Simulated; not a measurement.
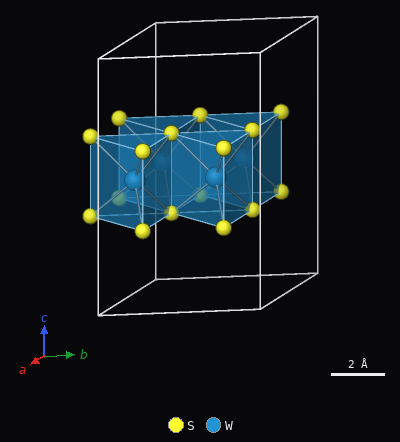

Fig. 1: The input geometry (polyhedral view of the cell of the calculation, with the vacuum cut short, seen slightly off an axis; polyhedra are completed across the faces of the cell).

## Single-point calculation, with input and output: WS₂

The run: single-point calculation of WS₂ (slab, 12 atoms in the cell). Method and program: DFT PBE+D3(BJ), scalar-relativistic, plane waves, PAW, no spin polarisation.

The structure derives from an entry of the Crystallography Open Database. It belongs to a series of runs on one base structure; here: the slab at its places in the relaxed adsorbed structure.

Input
```yaml
crystal:
  lattice:
    - [6.3144062659, 0.0, 0.0]
    - [-3.1572031329, 5.4684362361, 0.0]
    - [0.0, 0.0, 23.4297666296]
  atoms:
    - { symbol: S, position: [0.6666666667, 0.3333333333, 0.3414459959] }
    - { symbol: S, position: [0.6666666667, 0.8333333333, 0.3414459959] }
    - { symbol: S, position: [0.1666666667, 0.3333333333, 0.3414459959] }
    - { symbol: S, position: [0.1666666667, 0.8333333333, 0.3414459959] }
    - { symbol: W, position: [0.3333259053, 0.1666373982, 0.4087598261] }
    - { symbol: W, position: [0.3333994742, 0.6668177224, 0.4087822955] }
    - { symbol: W, position: [0.8333489702, 0.1667321507, 0.4087882665] }
    - { symbol: W, position: [0.8333014381, 0.6667021095, 0.4087469447] }
    - { symbol: S, position: [0.6665390952, 0.333491266, 0.4760863442] }
    - { symbol: S, position: [0.666825018, 0.8333809488, 0.4760023755] }
    - { symbol: S, position: [0.1669083873, 0.3334845831, 0.4760828072] }
    - { symbol: S, position: [0.166482907, 0.8333898165, 0.4761012737] }
basis:
  ecutwfc: 420
kpoints:
  mp_grid: { grid: [3, 3, 1] }
hamiltonian:
  xc: pbe
  dispersion: d3bj
scf:
  occupations: { method: gaussian, width: 0.05 }
output:
  forces: true
  eigenvalues: true
  write_density: true
  volumetric_format: npy
efield:
  axis: 3
  dipole_correction: true
  ramp_width: 0.04
```

Launched with:
```bash
dft run input.yaml --threads 2 --pin off --max-ram 5120MiB --backend cpu --events-out ev --progress --plain --runs-dir out
```

The program's output
```
Engine: dft, aarch64-unknown-linux-gnu
Pseudopotentials: kind: paw
Pseudopotential: S, paw, valence charge 6, recommended cutoff 420 eV (normal), S.paw
Pseudopotential: W, paw, valence charge 14, recommended cutoff 420 eV (normal), W.paw
Functional definition: PBE
  parameter kappa = 0.804
  parameter beta = 0.06672455060314922
  exchange = pbe_x(kappa = kappa, mu = beta*pi^2/3)
  correlation = pbe_c(beta = beta)
Crystal: 12 atoms, lattice volume = 809.028 Å³
Basis set: ecut = 420 eV, 15859 PW (Γ), exchange–correlation on 90×90×320 points (8 copies of the dense FFT grid, shifted against one another)
Bands: 64, of which v1, the nominal top of the filled ones, is band 52 counted from 1 (51 counted from 0)
Symmetry: 1 space group operations
Space group: P1 (ITA 1), of the structure as read, at distance tolerance 9.3e-5 Å
k-points: 5 of 9 (time reversal used)
Non-local potential: S, projectors of the file, l = 0: 2, l = 1: 2, l = 2: 2
Non-local potential: W, projectors of the file, l = 0: 3, l = 1: 2, l = 2: 2, l = 3: 1
PAW form: soft (Blöchl's): semilocal exchange-correlation on the pseudo side does not see the compensation charge
PAW one-centre angular grid: S, 110 points (default); XC on 64 Gauss nodes
PAW one-centre angular grid: W, 590 points (default); XC on 64 Gauss nodes
Initial density: superposition of atomic densities (neutral atoms: chi_scale 0, normalization atom), corrected by the library's trained network
Initial wavefunctions: pseudopotential atomic-orbital guess
Functional: x = pbe(κ = 0.804, μ = 0.2195149727645171), c = pbe(β = 0.06672455060314922)
SCF iter   1: F=—  HF=-48769.405514 eV  |F-HF|=—  |Δ(HF+E_count)|=         —  Δρ=3.06e-3  dr2=9.97e-2  ethr=1.77e-3  p=0.000 e·Å  D=2.32e-5 V/Å  ΔV_dip=-0.00 eV  dr2_dipole=1.44e-7  V_vac-E_F(+/−)=5.03/5.03 eV  ⟨swp⟩=9.0  Hψ=1674  notcnv=0
efield: sawtooth ramp at fractional position 0.8888 (placed from the atoms, in the widest stretch of the axis that holds none; the zero of the levels goes with the place), width 0.0400; the density the first Hamiltonian is built on has a dipole p = 0.000 e·Å; the dipole correction subtracts the counter field D = 2.32e-5 V/Å, which shifts the + side's vacuum level by -0.00 eV against the − side's; the planar-averaged density in the ramp window peaks in size at 1.1e-5 e/Å³
preconditioner: auto → Resta (q_TF=auto, 1.938 Å⁻¹)  ε∞=2.8  [insulator: Δε(μ)=1.933 eV  Ē_g=8.344 eV  σ=0.050 eV  W_gap=1.00  n_scr=80 (ndim 8)  ℏωp=11.1 eV  f_vac=0.706  D(μ)=0.00/eV (n_scr^D=0)  ε∞_Penn≈2.8  vacuum switching on, ρ_ref=5.0e-3 e/Å³]
SCF iter   2: F=—  HF=-48769.419833 eV  |F-HF|=—  |Δ(HF+E_count)|=   1.43e-2  Δρ=1.89e-3  dr2=4.21e-2  ethr=9.59e-5  p=-0.000 e·Å  D=-2.68e-5 V/Å  ΔV_dip=0.00 eV  dr2_dipole=1.70e-7  V_vac-E_F(+/−)=4.78/4.78 eV  ⟨swp⟩=3.4  Hψ=579  notcnv=0  defer=25
SCF iter   3: F=—  HF=-48769.419279 eV  |F-HF|=—  |Δ(HF+E_count)|=   5.54e-4  Δρ=1.07e-3  dr2=4.33e-3  ethr=4.05e-5  p=0.000 e·Å  D=4.47e-6 V/Å  ΔV_dip=-0.00 eV  dr2_dipole=6.12e-8  V_vac-E_F(+/−)=4.83/4.83 eV  ⟨swp⟩=2.0  Hψ=419  notcnv=0  defer=25
SCF iter   4: F=—  HF=-48769.425908 eV  |F-HF|=—  |Δ(HF+E_count)|=   6.63e-3  Δρ=1.62e-4  dr2=1.44e-4  ethr=4.16e-6  p=-0.000 e·Å  D=-6.52e-5 V/Å  ΔV_dip=0.00 eV  dr2_dipole=8.57e-7  V_vac-E_F(+/−)=4.74/4.74 eV  ⟨swp⟩=2.0  Hψ=475  notcnv=0  defer=25
SCF iter   5: F=—  HF=-48769.426080 eV  |F-HF|=—  |Δ(HF+E_count)|=   1.73e-4  Δρ=5.73e-5  dr2=1.24e-4  ethr=1.39e-7  p=0.001 e·Å  D=1.97e-4 V/Å  ΔV_dip=-0.00 eV  dr2_dipole=1.44e-5  V_vac-E_F(+/−)=4.72/4.72 eV  ⟨swp⟩=3.4  Hψ=743  notcnv=0  defer=25
SCF iter   6: F=—  HF=-48769.426065 eV  |F-HF|=—  |Δ(HF+E_count)|=   1.49e-5  Δρ=1.93e-5  dr2=8.88e-6  ethr=1.19e-7  p=-0.000 e·Å  D=-5.45e-5 V/Å  ΔV_dip=0.00 eV  dr2_dipole=5.17e-7  V_vac-E_F(+/−)=4.72/4.72 eV  ⟨swp⟩=2.0  Hψ=405  notcnv=0  defer=25
SCF iter   7: F=—  HF=-48769.425867 eV  |F-HF|=—  |Δ(HF+E_count)|=   1.99e-4  Δρ=7.10e-6  dr2=5.89e-7  ethr=8.54e-9  p=-0.000 e·Å  D=-9.25e-6 V/Å  ΔV_dip=0.00 eV  dr2_dipole=1.62e-9  V_vac-E_F(+/−)=4.72/4.72 eV  ⟨swp⟩=2.2  Hψ=475  notcnv=0  defer=25
SCF iter   8: F=—  HF=-48769.425867 eV  |F-HF|=—  |Δ(HF+E_count)|=   1.15e-7  Δρ=4.93e-6  dr2=6.33e-7  ethr=9.62e-11  p=-0.000 e·Å  D=-2.46e-5 V/Å  ΔV_dip=0.00 eV  dr2_dipole=5.13e-8  V_vac-E_F(+/−)=4.72/4.71 eV  ⟨swp⟩=14.4  Hψ=1811  notcnv=0
SCF iter   9: F=-48769.425867 eV  HF=-48769.425867 eV  |F-HF|=2.21e-8  |Δ(HF+E_count)|=   3.05e-8  Δρ=1.20e-6  dr2=1.49e-8  ethr=9.62e-11  p=-0.000 e·Å  D=-1.11e-5 V/Å  ΔV_dip=0.00 eV  dr2_dipole=4.69e-10  V_vac-E_F(+/−)=4.72/4.71 eV  ⟨swp⟩=4.0  Hψ=1371  notcnv=0
SCF 1 converged in 9 iterations: F = -48769.425867 eV  dr2 = 1.49e-8
  greatest PAW one-centre occupation: 1.000 electrons in one spin orbital (limit 2), on the W atom at site 6 (counted from 0), in its partial waves of l = 0
```

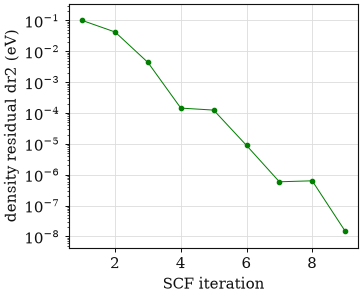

Fig. 2: Convergence of the self-consistent field: density residual dr2 against the SCF iteration. The residual falls almost steadily, with no more than small rises.

```
SCF converged after 9 iterations
Free energy (F): -48769.425867 eV
Harris-Foulkes:  -48769.425867 eV  (|F-HF|=2.21e-8)
Internal energy: -48769.425867 eV  (E = F + TS)
E sigma→0 (E₀):  -48769.425867 eV
Fermi energy:    -0.300314 eV
Dipole field:    D = -0.000026 V/Å  (p = -0.000114 e·Å, saw-weighted, corrected)
Work function:   Φ+ = 4.7153 eV   Φ− = 4.7147 eV
Levels:          The Fermi level and band energies are counted from a zero that moves with the ramp; work functions are not
--- Per-component energies (eV) ---
  E_band       = -2028.734245
  E_kinetic    = 2665.555813
  E_local      = -79451.096609  (includes V_loc(G=0)·N_el)
  E_nonlocal   = 229.181982
  E_hartree    = 38364.002400
  E_xc         = -1848.602111
  E_vxc        = -1659.994379  (∫ρ·V_xc dr)
  E_paw        = -39052.534814  (= ΣΔE_a)
  E_vpaw       = -540.394947  (= ΣTr[D̂ρ^β])
  E_aug_tail   = -0.000249  (compensation charges beyond the density's cutoff)
  E_efield     = 0.000000  (sawtooth field / dipole correction)
  E_vefield    = -0.000001  (∫n·V_field dr)
  E_ewald      = 30327.793857
  E_disp       = -3.726137  (pairwise vdW)
  E_smearing   = -0.000000  (= −TS)
  E_closure    = 0.000000  (closes the sum)
  Σ components = -48769.425867   (vs F -48769.425867, Δ=0.00e0)
--- Forces (eV/Å), atoms counted from 1 ---
  atom   1  S      0.00060110    -0.00211069     0.00468703
  atom   2  S     -0.00407365     0.00797671     0.00284092
  atom   3  S     -0.00146209     0.00562601     0.01280908
  atom   4  S      0.00054936     0.00067435     0.00272858
  atom   5  W     -0.00556249     0.00681007    -0.00236367
  atom   6  W     -0.00720346    -0.01423016    -0.01441685
  atom   7  W      0.00307074     0.01042724    -0.01497213
  atom   8  W      0.01107849    -0.00487418    -0.00579830
  atom   9  S      0.01389036    -0.00793226    -0.00393304
  atom  10  S     -0.01092769     0.00365501     0.02940439
  atom  11  S     -0.01243098    -0.00387107    -0.00279872
  atom  12  S      0.01247043    -0.00215082    -0.00818656
  max |Σ_I F_I| component: 7.40e-7 eV/Å
--- Band table (eV; the first three rows and the last of 5) ---
  k-point 0: bands = ["-75.1930", "-75.1744", "-75.1743", "-75.1738", "-39.6687", "-39.6685", "-39.6683", "-39.4918", "-39.4246", "-39.4243", "-39.4243", "-39.3936", "-39.3932", "-39.3929", "-39.3080", "-39.3080", "-16.1029", "-14.4713", "-13.9078", "-13.9045", "-13.9043", "-13.6858", "-13.6847", "-13.6830", "-7.8174", "-7.8166", "-7.8149", "-7.6950", "-6.4903", "-6.4897", "-6.4888", "-5.7277", "-5.7251", "-5.7235", "-4.6642", "-4.6635", "-4.6611", "-4.0746", "-4.0745", "-3.4701", "-3.4678", "-3.4662", "-3.4647", "-2.8270", "-2.8267", "-2.4740", "-2.4731", "-2.4722", "-2.2179", "-2.2175", "-2.2156", "-1.4099", "1.6778", "1.6782", "1.6958", "1.6963", "1.6965", "1.8073", "1.8074", "2.1064", "2.1065", "2.1073", "2.7776", "2.7823"]
  k-point 1: bands = ["-75.1883", "-75.1789", "-75.1744", "-75.1739", "-39.6237", "-39.6234", "-39.5804", "-39.4750", "-39.4413", "-39.4403", "-39.4397", "-39.4245", "-39.4243", "-39.4002", "-39.3721", "-39.3295", "-15.6497", "-14.5831", "-14.3017", "-13.9317", "-13.9298", "-13.9130", "-13.6661", "-13.6639", "-7.2693", "-7.2678", "-7.1730", "-7.0815", "-6.5573", "-6.5569", "-5.8317", "-5.7830", "-5.5487", "-5.5473", "-5.0847", "-4.8037", "-4.8031", "-4.4762", "-4.3178", "-4.0627", "-4.0619", "-3.6407", "-3.4434", "-3.3000", "-3.2997", "-3.2450", "-2.8073", "-2.6919", "-2.5113", "-1.8754", "-1.8734", "-1.6973", "1.0727", "1.3118", "1.3151", "1.3176", "1.3569", "1.4799", "1.5858", "2.1256", "2.1270", "2.3875", "2.3984", "2.3988"]
  k-point 2: bands = ["-75.1883", "-75.1789", "-75.1743", "-75.1740", "-39.6237", "-39.6234", "-39.5804", "-39.4750", "-39.4413", "-39.4402", "-39.4398", "-39.4245", "-39.4243", "-39.4002", "-39.3721", "-39.3295", "-15.6497", "-14.5831", "-14.3017", "-13.9319", "-13.9296", "-13.9131", "-13.6658", "-13.6641", "-7.2692", "-7.2679", "-7.1730", "-7.0815", "-6.5574", "-6.5568", "-5.8317", "-5.7830", "-5.5488", "-5.5472", "-5.0846", "-4.8040", "-4.8028", "-4.4762", "-4.3178", "-4.0625", "-4.0621", "-3.6407", "-3.4433", "-3.3000", "-3.2997", "-3.2450", "-2.8073", "-2.6919", "-2.5113", "-1.8747", "-1.8741", "-1.6973", "1.0727", "1.3120", "1.3157", "1.3168", "1.3569", "1.4799", "1.5858", "2.1256", "2.1270", "2.3874", "2.3984", "2.3990"]
  k-point 4: bands = ["-75.1883", "-75.1789", "-75.1743", "-75.1740", "-39.6236", "-39.6235", "-39.5804", "-39.4750", "-39.4413", "-39.4401", "-39.4398", "-39.4245", "-39.4243", "-39.4002", "-39.3721", "-39.3295", "-15.6497", "-14.5831", "-14.3017", "-13.9319", "-13.9296", "-13.9131", "-13.6655", "-13.6644", "-7.2692", "-7.2679", "-7.1730", "-7.0815", "-6.5577", "-6.5566", "-5.8317", "-5.7830", "-5.5491", "-5.5470", "-5.0846", "-4.8049", "-4.8018", "-4.4763", "-4.3177", "-4.0634", "-4.0613", "-3.6407", "-3.4432", "-3.3003", "-3.2994", "-3.2451", "-2.8073", "-2.6919", "-2.5114", "-1.8756", "-1.8732", "-1.6973", "1.0727", "1.3120", "1.3151", "1.3174", "1.3568", "1.4800", "1.5859", "2.1258", "2.1269", "2.3873", "2.3970", "2.4001"]
```

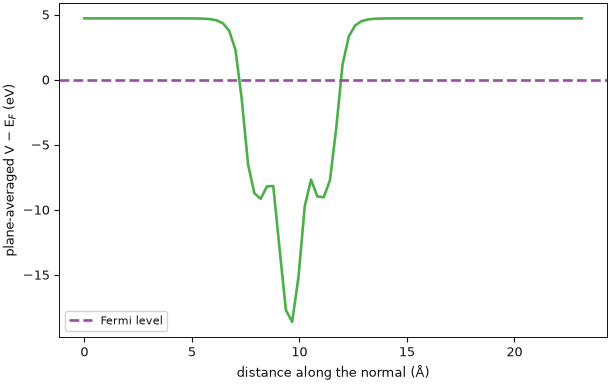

Fig. 3: Plane average of the electrostatic potential energy of an electron across the cell, from the Fermi level. The vacuum level lies 4.72 eV above the Fermi level.

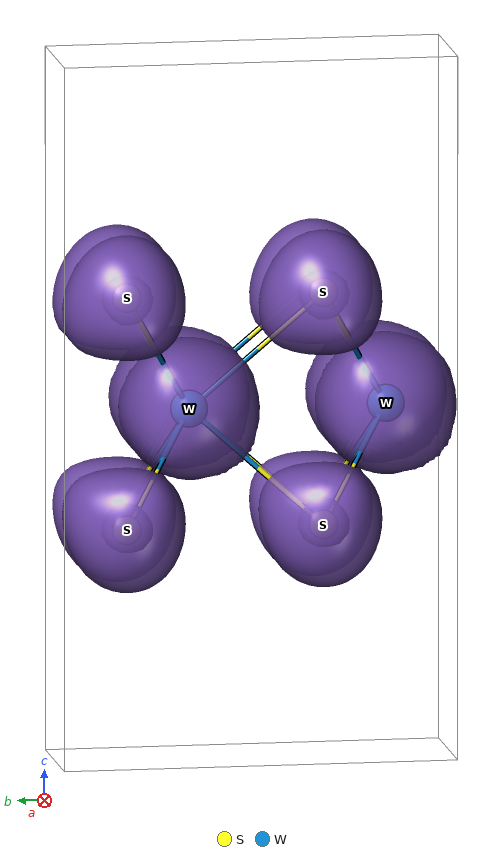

Fig. 4: Isosurface of the valence pseudo-density at 0.8 e/Å³ (purple), seen at an oblique angle. Sticks mark near contacts. At this value the density breaks into separate islands; it holds about 55 % of the electrons treated as valence (semicore included). It is pinched off along the W–S (2.41 Å) contacts. On the grid the lowest density along these lines, outside the cores, is 0.63 e/Å³ (W–S, 2.41 Å). In a PAW calculation such maps are meaningful between the atoms, not at the nuclei.

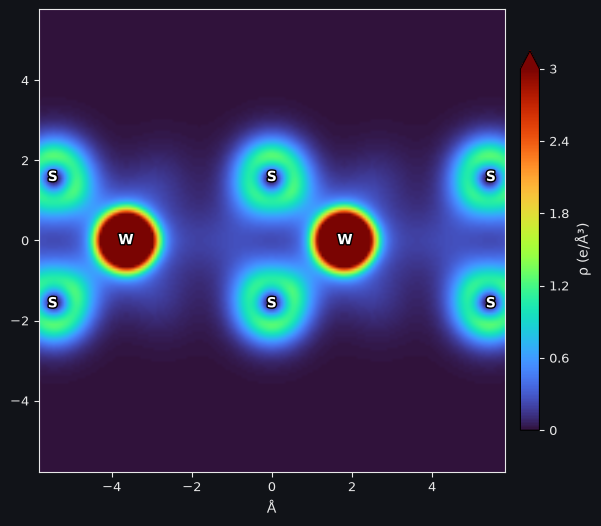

Fig. 5: Valence electron density on the (110) plane of the calculation cell, a cut from vacuum to vacuum. The section cuts through S and W sites. W–S (2.41 Å): the density is about 0.63 e/Å³ at the midpoint. The density dies away to nearly zero in the vacuum.

Key numbers

```json
{"quantity": "outcome", "value": "converged"}
{"quantity": "electrons treated", "value": "104"}
{"quantity": "free energy", "value": "−48769.4259 eV"}
{"quantity": "vacuum level above the Fermi level, top face", "value": "4.72 eV"}
{"quantity": "vacuum level above the Fermi level, bottom face", "value": "4.71 eV"}
{"quantity": "Fermi energy", "value": "−0.300 eV"}
{"quantity": "gap on the k-point mesh", "value": "1.93 eV"}
{"quantity": "vacuum level above the Fermi level (upper face)", "value": "4.72 eV"}
{"quantity": "largest force (length of the vector)", "value": "0.032 eV/Å"}
{"quantity": "hardware", "value": "2 threads of Arm Neoverse V1, 24 GiB of memory available, shared host"}
{"quantity": "wall time", "value": "20 s (CPU time 39 s)"}
{"quantity": "peak memory", "value": "1 GiB"}
```

Spin–orbit coupling is left out, which matters for W.
